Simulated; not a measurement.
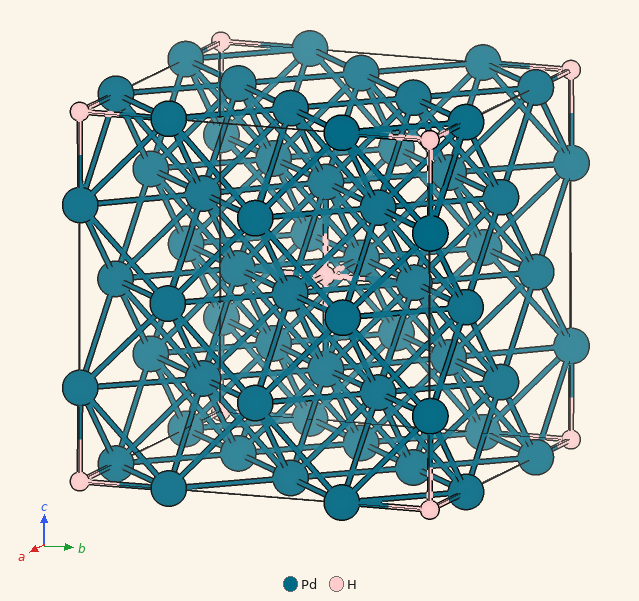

This ball-and-stick model is shown slightly off an axis. Lines trace the edges of the drawn cell (a repeat of the simulation cell).

Size of the cell: a = 7.815 Å, b = 7.815 Å, c = 7.815 Å, α = 90.00°, β = 90.00°, γ = 90.00°.

The composition is HPd$_{16}$.

Q: Describe the coordination of H.

A: Each H has six Pd in an octahedral arrangement at about 2.0 Å.

Q: What is the topology of the bonding, in broad terms?

A: The bonds build a three-dimensional framework.

The starting point was a structure listed in the Materials Project, repeated into a supercell with a point defect put in. Later steps of the study changed the cell or its atoms. A calculation with the program used it as input.

The r2SCAN path search behind this (17 atoms in its input) took 29 min (wall time) on 8 threads of Intel Xeon 6975P-C (Granite Rapids), with a peak memory of 8.5 GiB. The host was shared, and the program was a development build.
